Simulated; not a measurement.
## Geometry relaxation of Al₇In₉Sb₁₆ (part 1 of 3)

The run: geometry relaxation of Al₇In₉Sb₁₆ (defect cell, 32 atoms in the cell). Method and program: DFT PBE, scalar-relativistic, plane waves, PAW, no spin polarisation.

The structure derives from a Materials Project entry. It belongs to a series of runs on one base structure; here: In on a Al site (a), charge +0, atoms relaxed at the host's cell.

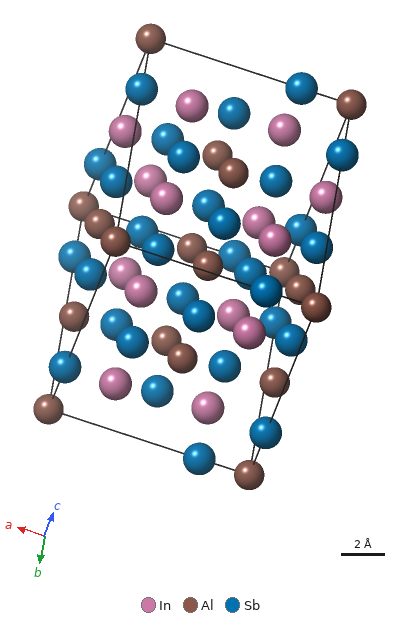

Fig. 1: The starting structure (spheres-only view of the cell of the calculation, seen at an oblique angle). An atom can appear more than once, as a periodic image.

### Summary

| quantity | value |
| --- | --- |
| outcome | converged |
| electrons treated | 378 |
| free energy | −157899.3016 eV |
| Fermi energy | 6.738 eV |
| gap on the k-point mesh | 1.50 eV |
| final volume | 1059.59 Å³ |
| largest force (length of the vector) at the end | 0.004 eV/Å |
| hardware | 4 threads of Intel Xeon (Sapphire Rapids), 32 GiB of memory available, shared host |
| wall time | 89 s (CPU time 5.8 min) |
| peak memory | 3.4 GiB |

### Input
```yaml
crystal:
  lattice:
    - [0.0, 9.0766373438, 6.4307108723]
    - [9.0766373438, 0.0, -6.4307108723]
    - [-9.0766373438, 0.0, -6.4307108723]
  atoms:
    - { symbol: In, position: [0.0, 0.25, 0.75] }
    - { symbol: Al, position: [0.5, 1.0, 0.5] }
    - { symbol: Al, position: [0.0, 0.5, 0.5] }
    - { symbol: Al, position: [0.0, 0.0, 1.0] }
    - { symbol: Al, position: [0.5, 0.75, 0.75] }
    - { symbol: Al, position: [0.5, 0.25, 0.25] }
    - { symbol: Al, position: [0.0, 0.75, 0.25] }
    - { symbol: Al, position: [0.5, 0.5, 1.0] }
    - { symbol: In, position: [0.25, 0.25, 0.5] }
    - { symbol: In, position: [0.75, 0.0, 0.25] }
    - { symbol: In, position: [0.25, 0.5, 0.25] }
    - { symbol: In, position: [0.25, 0.0, 0.75] }
    - { symbol: In, position: [0.75, 0.75, 0.5] }
    - { symbol: In, position: [0.75, 0.25, 0.0] }
    - { symbol: In, position: [0.25, 0.75, 0.0] }
    - { symbol: In, position: [0.75, 0.5, 0.75] }
    - { symbol: Sb, position: [0.25, 0.5088067331, 0.5088067331] }
    - { symbol: Sb, position: [0.75, 0.2588067331, 0.2588067331] }
    - { symbol: Sb, position: [0.25, 0.7588067331, 0.2588067331] }
    - { symbol: Sb, position: [0.25, 0.2588067331, 0.7588067331] }
    - { symbol: Sb, position: [0.75, 0.0088067331, 0.5088067331] }
    - { symbol: Sb, position: [0.75, 0.5088067331, 0.0088067331] }
    - { symbol: Sb, position: [0.25, 0.0088067331, 0.0088067331] }
    - { symbol: Sb, position: [0.75, 0.7588067331, 0.7588067331] }
    - { symbol: Sb, position: [0.0, 0.9911932669, 0.2411932669] }
    - { symbol: Sb, position: [0.5, 0.7411932669, 0.9911932669] }
    - { symbol: Sb, position: [0.0, 0.2411932669, 0.9911932669] }
    - { symbol: Sb, position: [0.0, 0.7411932669, 0.4911932669] }
    - { symbol: Sb, position: [0.5, 0.4911932669, 0.2411932669] }
    - { symbol: Sb, position: [0.5, 0.9911932669, 0.7411932669] }
    - { symbol: Sb, position: [0.0, 0.4911932669, 0.7411932669] }
    - { symbol: Sb, position: [0.5, 0.2411932669, 0.4911932669] }
  host:
    lattice:
      - [4.5383186719, 0.0, 0.0]
      - [0.0, 4.5383186719, 0.0]
      - [0.0, 0.0, 6.4307108723]
    atoms:
      - { symbol: Al, position: [0.0, 0.0, 0.0] }
      - { symbol: In, position: [0.5, 0.5, 0.5] }
      - { symbol: Sb, position: [0.0, 0.5, 0.2323865337] }
      - { symbol: Sb, position: [0.5, 0.0, 0.7676134663] }
basis:
  ecutwfc: 420
  xc_grid: 2
kpoints:
  mp_grid: { grid: [2, 2, 2], shift: [0.5, 0.5, 0.5] }
hamiltonian:
  xc: pbe
scf:
  occupations: { method: gaussian, width: 0.02 }
output:
  forces: true
  stress: false
  eigenvalues: true
  charged_corrections:
    defect_position: [0.0, 0.25, 0.75]
    epsilon: [[18.0148, 0.0, 0.0], [0.0, 18.0148, 0.0], [0.0, 0.0, 16.9512]]
  write_density: true
  write_potential: true
  elf: true
  volumetric_format: npy
relax:
  adjacent_minimum: "off"
  f_tol: 0.025
  max_steps: 45
```

Run as:
```bash
dft run input.yaml --threads 4 --pin off --max-ram 10240MiB --backend cpu --events-out ev --progress --plain --runs-dir out
```

### Log
```
Engine: dft, x86_64-unknown-linux-gnu
Pseudopotentials: kind: paw
Pseudopotential: In, paw, valence charge 13, recommended cutoff 420 eV (normal), In.paw
Pseudopotential: Al, paw, valence charge 3, recommended cutoff 420 eV (normal), Al.paw
Pseudopotential: Sb, paw, valence charge 15, recommended cutoff 420 eV (normal), Sb.paw
Functional definition: PBE
  parameter kappa = 0.804
  parameter beta = 0.06672455060314922
  exchange = pbe_x(kappa = kappa, mu = beta*pi^2/3)
  correlation = pbe_c(beta = beta)
Crystal: 32 atoms, lattice volume = 1059.593 Å³
Basis set: ecut = 420 eV, 20833 PW (Γ), exchange–correlation on 150×150×150 points (8 copies of the dense FFT grid, shifted against one another)
Bands: 227, of which v1, the nominal top of the filled ones, is band 189 counted from 1 (188 counted from 0)
Symmetry: 8 space group operations
Space group: I-42m (ITA 121), of the structure as read, at distance tolerance 1.0e-4 Å
k-points: 3 of 8 (time reversal used)
Non-local potential: In, projectors of the file, l = 0: 2, l = 1: 2, l = 2: 2, l = 3: 2
Non-local potential: Al, projectors of the file, l = 0: 2, l = 1: 2, l = 2: 1
Non-local potential: Sb, projectors of the file, l = 0: 2, l = 1: 2, l = 2: 2, l = 3: 2
PAW form: soft (Blöchl's): semilocal exchange-correlation on the pseudo side does not see the compensation charge
PAW one-centre angular grid: In, 590 points (default); XC on 64 Gauss nodes
PAW one-centre angular grid: Al, 110 points (default); XC on 64 Gauss nodes
PAW one-centre angular grid: Sb, 590 points (default); XC on 64 Gauss nodes
Initial density: superposition of atomic densities (neutral atoms: chi_scale 0, normalization atom), corrected by the library's trained network
Initial wavefunctions: pseudopotential atomic-orbital guess
Functional: x = pbe(κ = 0.804, μ = 0.2195149727645171), c = pbe(β = 0.06672455060314922)
SCF iter   1: F=—  HF=-157899.057394 eV  |F-HF|=—  |Δ(HF+E_count)|=         —  Δρ=1.60e-3  dr2=6.37e-2  ethr=1.77e-3  ⟨swp⟩=6.3  Hψ=2677  notcnv=0  defer=32
preconditioner: auto → Resta (q_TF=auto, 2.298 Å⁻¹)  ε∞=3.2  [insulator: Δε(μ)=1.539 eV  Ē_g=11.417 eV  σ=0.020 eV  W_gap=1.00  n_scr=224 (ndim 8)  ℏωp=16.8 eV  f_vac=0.072  D(μ)=0.00/eV (n_scr^D=0)  ε∞_Penn≈3.2]
SCF iter   2: F=—  HF=-157899.034970 eV  |F-HF|=—  |Δ(HF+E_count)|=   2.24e-2  Δρ=8.73e-4  dr2=1.89e-2  ethr=1.68e-5  ⟨swp⟩=2.0  Hψ=898  notcnv=0  defer=96
SCF iter   3: F=—  HF=-157899.034339 eV  |F-HF|=—  |Δ(HF+E_count)|=   6.31e-4  Δρ=2.93e-4  dr2=1.83e-3  ethr=5.00e-6  ⟨swp⟩=2.0  Hψ=795  notcnv=0  defer=96
SCF iter   4: F=—  HF=-157899.034687 eV  |F-HF|=—  |Δ(HF+E_count)|=   3.49e-4  Δρ=1.17e-4  dr2=2.89e-4  ethr=4.85e-7  ⟨swp⟩=2.0  Hψ=1152  notcnv=0  defer=96
SCF iter   5: F=—  HF=-157899.035024 eV  |F-HF|=—  |Δ(HF+E_count)|=   3.37e-4  Δρ=5.97e-5  dr2=6.60e-5  ethr=7.64e-8  ⟨swp⟩=2.0  Hψ=1092  notcnv=0  defer=96
SCF iter   6: F=-157899.035038 eV  HF=-157899.035031 eV  |F-HF|=7.28e-6  |Δ(HF+E_count)|=   6.49e-6  Δρ=1.77e-5  dr2=5.10e-6  ethr=4.13e-9  ⟨swp⟩=19.0  Hψ=6831  notcnv=0
SCF 1 converged in 6 iterations: F = -157899.035038 eV  dr2 = 5.10e-6
  greatest PAW one-centre occupation: 0.995 electrons in one spin orbital (limit 2), on the Sb atom at site 30 (counted from 0), in its partial waves of l = 2
relax step   1: F+E_penalty+E_count = -157899.03503793 eV  Δ(F+E_penalty+E_count) = +0.000e0 eV  max|allowed force component| = 8.821e-1 eV/Å  Δτ_max = 0.0000 Å  (6 SCF iters, dr2 threshold 1.56e-5 eV, accepted)
Initial density: handed on by an earlier stage of this run
Initial wavefunctions: those handed on with the density
iter 1 solved again at ethr=2.13e-5 eV; its pass at ethr=3.10e-3 eV (dr2=8.06e-2 eV) is discarded
SCF iter   1: F=—  HF=-157899.234630 eV  |F-HF|=—  |Δ(HF+E_count)|=         —  Δρ=3.54e-3  dr2=8.16e-2  ethr=2.13e-5  ⟨swp⟩=2.0  Hψ=2413  notcnv=0  defer=97
preconditioner: auto → Resta (q_TF=auto, 2.298 Å⁻¹)  ε∞=3.2  [insulator: Δε(μ)=1.482 eV  Ē_g=11.399 eV  σ=0.020 eV  W_gap=1.00  n_scr=224 (ndim 8)  ℏωp=16.8 eV  f_vac=0.061  D(μ)=0.00/eV (n_scr^D=0)  ε∞_Penn≈3.2]
SCF iter   2: F=—  HF=-157899.230615 eV  |F-HF|=—  |Δ(HF+E_count)|=   4.02e-3  Δρ=1.92e-3  dr2=2.45e-2  ethr=2.13e-5  ⟨swp⟩=2.0  Hψ=625  notcnv=0  defer=97
SCF iter   3: F=—  HF=-157899.232310 eV  |F-HF|=—  |Δ(HF+E_count)|=   1.69e-3  Δρ=2.25e-4  dr2=6.93e-4  ethr=6.48e-6  ⟨swp⟩=2.0  Hψ=796  notcnv=0  defer=97
SCF iter   4: F=—  HF=-157899.232549 eV  |F-HF|=—  |Δ(HF+E_count)|=   2.39e-4  Δρ=6.62e-5  dr2=8.28e-5  ethr=1.83e-7  ⟨swp⟩=2.0  Hψ=1091  notcnv=0  defer=97
SCF iter   5: F=-157899.232591 eV  HF=-157899.232587 eV  |F-HF|=4.68e-6  |Δ(HF+E_count)|=   3.80e-5  Δρ=2.39e-5  dr2=1.15e-5  ethr=1.29e-8  ⟨swp⟩=20.0  Hψ=7261  notcnv=0
SCF 2 converged in 5 iterations: F = -157899.232591 eV  dr2 = 1.15e-5
  greatest PAW one-centre occupation: 0.995 electrons in one spin orbital (limit 2), on the Sb atom at site 19 (counted from 0), in its partial waves of l = 2
relax step   2: F+E_penalty+E_count = -157899.23259123 eV  Δ(F+E_penalty+E_count) = -1.976e-1 eV  max|allowed force component| = 3.532e-1 eV/Å  Δτ_max = 0.1985 Å  (5 SCF iters, dr2 threshold 4.86e-5 eV, accepted)
SCF iter   1: F=—  HF=-157899.300962 eV  |F-HF|=—  |Δ(HF+E_count)|=         —  Δρ=1.23e-3  dr2=8.74e-3  ethr=3.01e-5  ⟨swp⟩=5.3  Hψ=1538  notcnv=0  defer=97
preconditioner: auto → Resta (q_TF=auto, 2.298 Å⁻¹)  ε∞=3.2  [insulator: Δε(μ)=1.505 eV  Ē_g=11.408 eV  σ=0.020 eV  W_gap=1.00  n_scr=224 (ndim 8)  ℏωp=16.8 eV  f_vac=0.061  D(μ)=0.00/eV (n_scr^D=0)  ε∞_Penn≈3.2]
SCF iter   2: F=—  HF=-157899.300242 eV  |F-HF|=—  |Δ(HF+E_count)|=   7.19e-4  Δρ=6.66e-4  dr2=2.78e-3  ethr=2.31e-6  ⟨swp⟩=1.0  Hψ=786  notcnv=0  defer=97
SCF iter   3: F=—  HF=-157899.300595 eV  |F-HF|=—  |Δ(HF+E_count)|=   3.53e-4  Δρ=6.29e-5  dr2=7.15e-5  ethr=7.35e-7  ⟨swp⟩=2.0  Hψ=773  notcnv=0  defer=97
SCF iter   4: F=—  HF=-157899.300603 eV  |F-HF|=—  |Δ(HF+E_count)|=   8.24e-6  Δρ=2.58e-5  dr2=8.49e-6  ethr=2.06e-9  ⟨swp⟩=19.7  Hψ=6840  notcnv=0
SCF iter   5: F=-157899.300607 eV  HF=-157899.300608 eV  |F-HF|=8.81e-7  |Δ(HF+E_count)|=   4.67e-6  Δρ=8.55e-6  dr2=2.30e-6  ethr=2.06e-9  ⟨swp⟩=12.0  Hψ=5624  notcnv=0
SCF 3 converged in 5 iterations: F = -157899.300607 eV  dr2 = 2.30e-6
  greatest PAW one-centre occupation: 0.995 electrons in one spin orbital (limit 2), on the Sb atom at site 26 (counted from 0), in its partial waves of l = 2
relax step   3: F+E_penalty+E_count = -157899.30060720 eV  Δ(F+E_penalty+E_count) = -6.802e-2 eV  max|allowed force component| = 4.547e-2 eV/Å  Δτ_max = 0.0693 Å  (5 SCF iters, dr2 threshold 7.80e-6 eV, accepted)
SCF iter   1: F=—  HF=-157899.301198 eV  |F-HF|=—  |Δ(HF+E_count)|=         —  Δρ=1.60e-4  dr2=1.62e-4  ethr=3.43e-7  ⟨swp⟩=3.0  Hψ=1454  notcnv=0  defer=97
preconditioner: auto → Resta (q_TF=auto, 2.298 Å⁻¹)  ε∞=3.2  [insulator: Δε(μ)=1.504 eV  Ē_g=11.399 eV  σ=0.020 eV  W_gap=1.00  n_scr=224 (ndim 8)  ℏωp=16.8 eV  f_vac=0.061  D(μ)=0.00/eV (n_scr^D=0)  ε∞_Penn≈3.2]
SCF iter   2: F=—  HF=-157899.301169 eV  |F-HF|=—  |Δ(HF+E_count)|=   2.91e-5  Δρ=8.37e-5  dr2=4.48e-5  ethr=4.29e-8  ⟨swp⟩=1.0  Hψ=786  notcnv=0  defer=97
SCF iter   3: F=—  HF=-157899.301567 eV  |F-HF|=—  |Δ(HF+E_count)|=   3.98e-4  Δρ=1.07e-5  dr2=1.57e-6  ethr=1.19e-8  ⟨swp⟩=2.0  Hψ=765  notcnv=0  defer=97
SCF iter   4: F=—  HF=-157899.301567 eV  |F-HF|=—  |Δ(HF+E_count)|=   2.96e-8  Δρ=2.79e-6  dr2=1.31e-7  ethr=4.15e-10  ⟨swp⟩=2.0  Hψ=908  notcnv=0  defer=97
SCF iter   5: F=-157899.301568 eV  HF=-157899.301568 eV  |F-HF|=5.01e-9  |Δ(HF+E_count)|=   3.42e-8  Δρ=1.09e-6  dr2=1.66e-8  ethr=2.65e-11  ⟨swp⟩=14.7  Hψ=4732  notcnv=0
SCF 4 converged in 5 iterations: F = -157899.301568 eV  dr2 = 1.66e-8
relax step   4: F+E_penalty+E_count = -157899.30156753 eV  Δ(F+E_penalty+E_count) = -9.603e-4 eV  max|allowed force component| = 4.205e-3 eV/Å  Δτ_max = 0.0058 Å  (5 SCF iters, accepted)
```

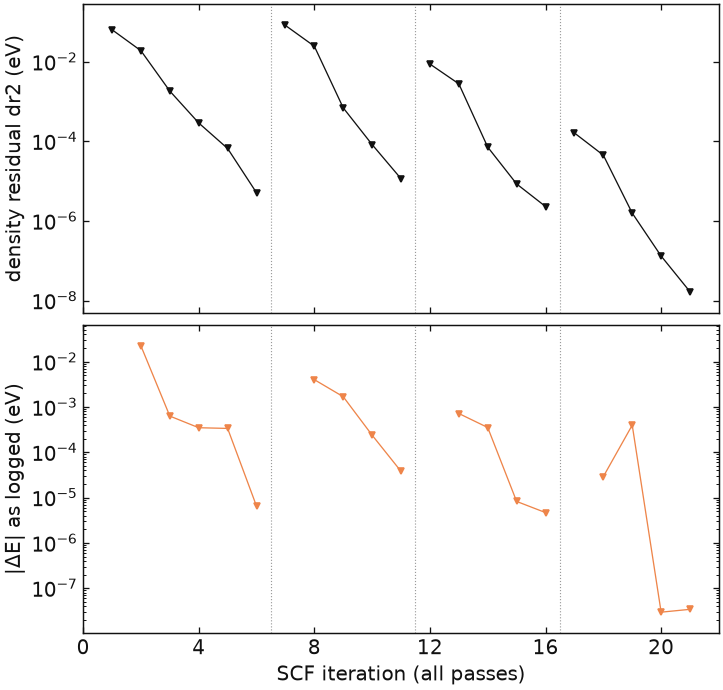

Fig. 2: Convergence of the self-consistent field: density residual dr2 and size of the energy change against the SCF iteration. The dotted lines part the SCF passes of the relaxation: geometry steps, rejected trials and re-solves on a re-selected basis. The passes take 6, 5, 5 and 5 iterations.

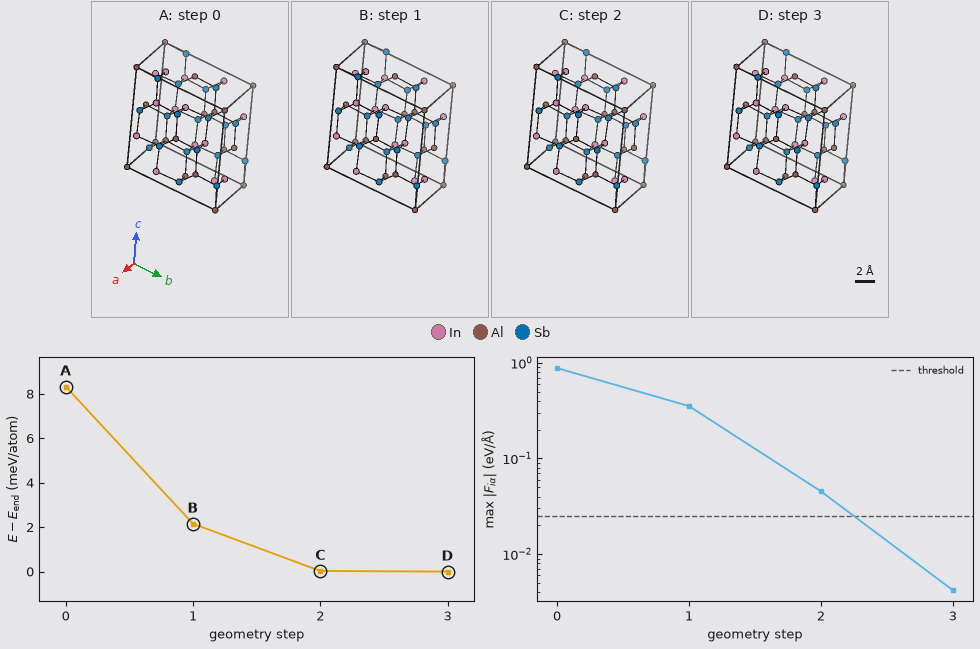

Fig. 3: Frames of the relaxation (ball-and-stick view of the cell of the calculation, seen slightly off an axis) above the curves, on which the letters mark them (the first geometry is step 0 here and step 1 in the log).

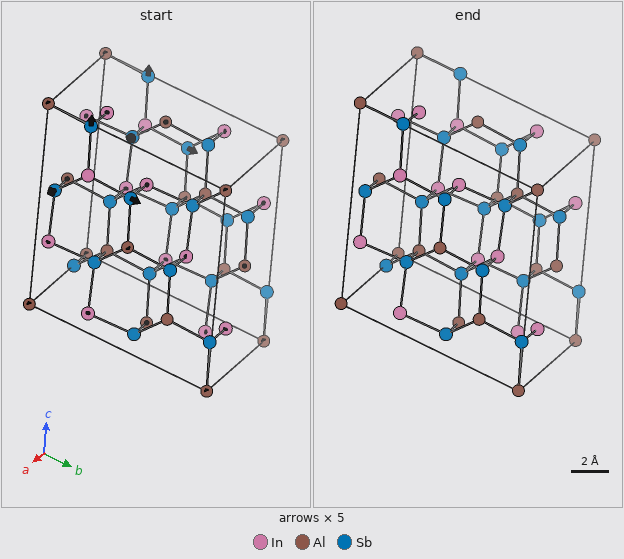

Fig. 4: Before (left) and after (right) the relaxation, at one scale (ball-and-stick view of the cell of the calculation, seen slightly off an axis). The black arrows give the displacements, magnified 5 times. The largest moves, 0.13 Å, are those of Sb20, Sb21, Sb27 and Sb31. By element the largest moves are Sb 0.13 Å, Al 0.04 Å, In 0.03 Å. The cell stays as it was. Among the contacts that change: In1–Sb20 2.717 → 2.851 Å, In10–Sb21 2.848 → 2.832 Å, Al2–Sb19 2.717 → 2.704 Å, In10–Sb26 2.848 → 2.837 Å. Among the angles that change: Sb20–In9–Sb32 111.4° → 108.9°, Sb28–Al3–Sb31 113.3° → 110.9°, Al3–Sb31–In15 109.4° → 111.6°. The energy falls by 8.3 meV per atom in 3 geometry steps. The largest force component goes from 0.88 to 0.0042 eV/Å. (Atoms are counted from 1 in the order of the input.)

```
SCF converged after 5 iterations
Free energy (F): -157899.301568 eV
Harris-Foulkes:  -157899.301568 eV  (|F-HF|=5.01e-9)
Internal energy: -157899.301568 eV  (E = F + TS)
E sigma→0 (E₀):  -157899.301568 eV
Fermi energy:    6.738089 eV
--- Per-component energies (eV) ---
  E_band       = -3952.164349
  E_kinetic    = 5649.748338
  E_local      = -43984.393677  (includes V_loc(G=0)·N_el)
  E_nonlocal   = 9186.335752
  E_hartree    = 19263.652647
  E_xc         = -4418.819164
  E_vxc        = -2621.103055  (∫ρ·V_xc dr)
  E_paw        = -113894.165330  (= ΣΔE_a)
  E_vpaw       = -10710.057559  (= ΣTr[D̂ρ^β])
  E_aug_tail   = 0.000192  (compensation charges beyond the density's cutoff)
  E_ewald      = -29701.660326
  E_smearing   = -0.000000  (= −TS)
  E_closure    = 0.000000  (closes the sum)
  Σ components = -157899.301568   (vs F -157899.301568, Δ=0.00e0)
```
